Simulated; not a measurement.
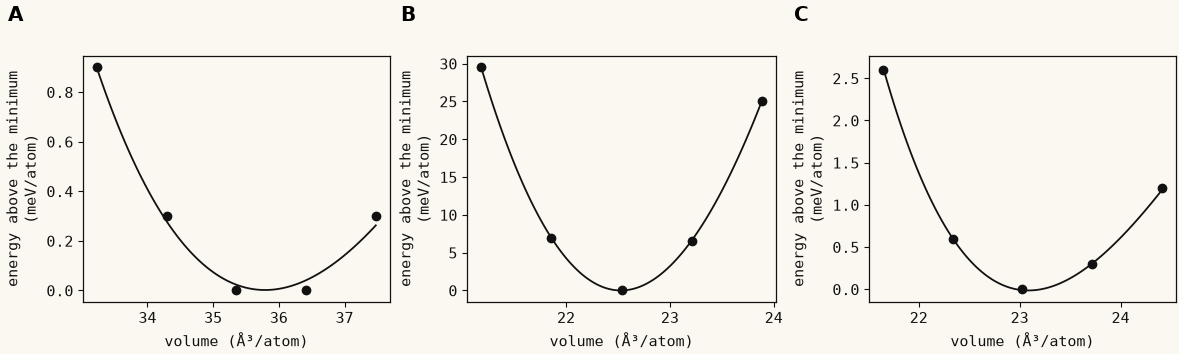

Each panel shows the energy above the minimum against volume for one of these solids: Cl, Cmce (No. 64); Hf, P6_3/mmc (No. 194); PbO, P4/nmm (No. 129).

Method: third-order Birch-Murnaghan fit to density functional energies at scaled volumes of the given relaxed cell, shape and atoms relaxed at each volume (as far as symmetry leaves them free); energies count from the fitted minimum; plane waves with PAW datasets, Γ-centred k mesh. Level: PBE, no spin polarisation.

Match the panels to the solids.

A is Cl (energy above the minimum from 0.0 meV/atom to 0.9 meV/atom, V0 35.79 Å³/atom, B0 1.23 GPa); B is Hf (energy above the minimum from 0.0 meV/atom to 29.5 meV/atom, V0 22.53 Å³/atom, B0 107 GPa); C is PbO (energy above the minimum from 0.0 meV/atom to 2.6 meV/atom, V0 23.09 Å³/atom, B0 6.85 GPa).

For Cl, limits of the calculation: lies under the reference phase in this functional; pressure derivative unusual; weakly bound, no dispersion correction.

For PbO, limits of the calculation: pressure derivative unusual; weakly bound, no dispersion correction.

Wall time of the runs with 2 to 4 atoms in the input, where recorded: PBE cell relaxation (3 runs), 13 to 45 s each; PBE fixed-volume relaxation (12 runs), 16 s to 2.2 min each. They ran on one thread of various Arm Neoverse and Intel Xeon processors. This isn't a like-for-like benchmark. The hosts were shared with other jobs. The program was a development build.
